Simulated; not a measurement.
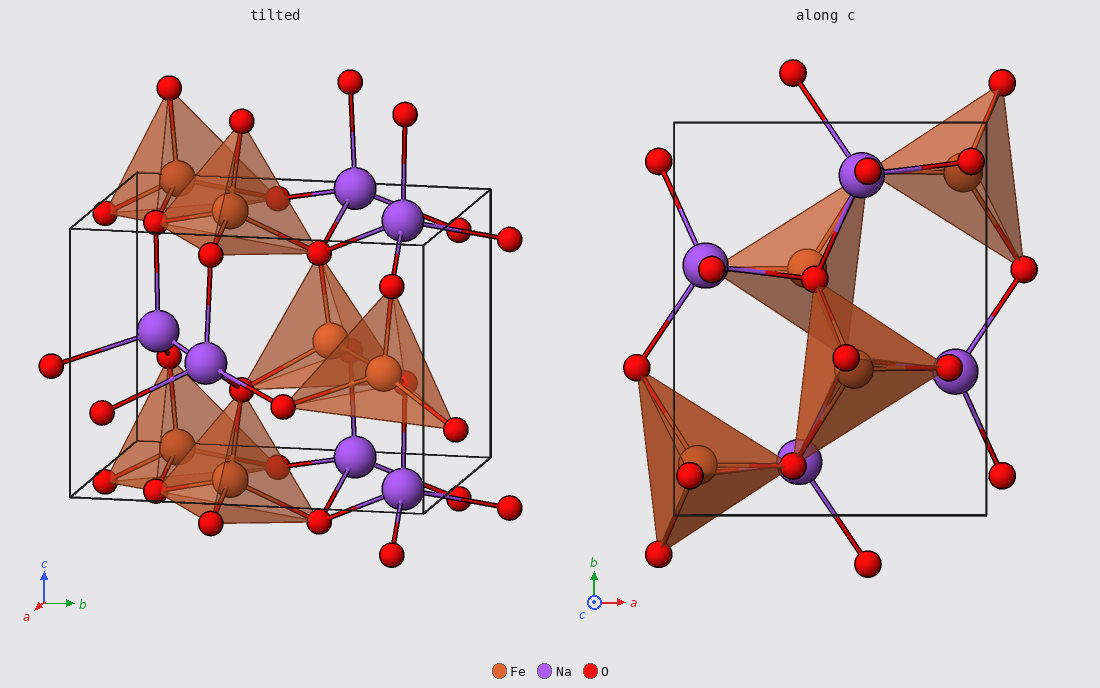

The image is a polyhedral drawing of a crystal, viewed slightly off an axis and along the c axis. The parallelepiped is the conventional unit cell. Some atoms of the next cells are drawn as well. Cell: a = 5.69 Å, b = 7.16 Å, c = 5.39 Å, α = 90.00°, β = 90.00°, γ = 90.00°.

The model is a structure as deposited in the Crystallography Open Database, scaled to 100.9 % of the listed volume; its atoms and cell weren't optimised. It was the input of a calculation with the program.

> Describe the crystal.

The structure is one of NaFeO$_{2}$. Symmetry: Pna2_1 (No. 33), primitive orthorhombic lattice. Cell content 4 Na, 4 Fe, 8 O; Z = 4. The polyhedra are FeO4 tetrahedra; they share corners. Each Fe has four O in a distorted tetrahedral arrangement at about 1.8 to 2.2 Å. About every Na there are four O in a distorted tetrahedral arrangement at about 2.2 to 2.3 Å. O is surrounded by two Fe and two Na in a distorted tetrahedral arrangement (about 1.8 to 2.2 Å to Fe, 2.2 to 2.3 Å to Na). The bonds build a three-dimensional framework.

Theory: DFT, PAW plane waves, PBE+U. Numerical settings: wavefunction cutoff 420 eV, k-grid 3×3×4, Fermi-Dirac smearing of 0.1 eV, U_eff = 6.67 eV on Fe d, U_eff = 2.52 eV on O p, collinear spins.

> Which atoms carry magnetic moments in this run, and how do they order?

The state reached is antiferromagnetic. Sizes: Fe 3.7 μB; net moment 0.0 μB in the run's cell of 16 atoms.

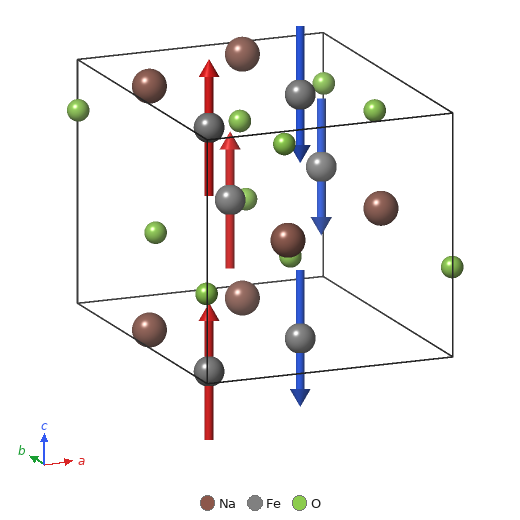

Site moments above 0.25 μB as arrows, small induced ones on non-metal atoms left out (red along the largest or up, blue against, purple across). The run's cell of 16 atoms is drawn.

> What does the calculation say: metal or gapped?

An insulator at this level, with a gap of 3.77 eV on the k-mesh.

> How are the electrons shared out in a Bader analysis?

Na +0.86 e; Fe +1.82 e; O -1.34 e.

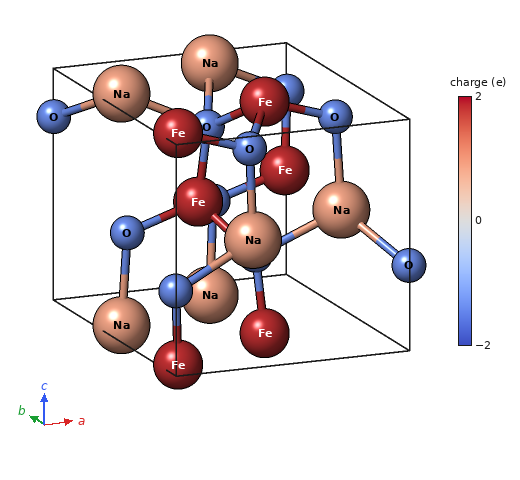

The atoms coloured by those charges. The run's cell of 16 atoms is drawn.

> Are forces and stress small enough to call this relaxed?

No. The largest force is 2.39 eV/Å, on O. The pressure is 2.7 GPa. The stress isn't hydrostatic: its largest component is 10.2 GPa in size.

Cost: the run behind this (16 atoms in its input) needed 2.8 min of wall time on 2 threads (processor not recorded). The program was a development build.
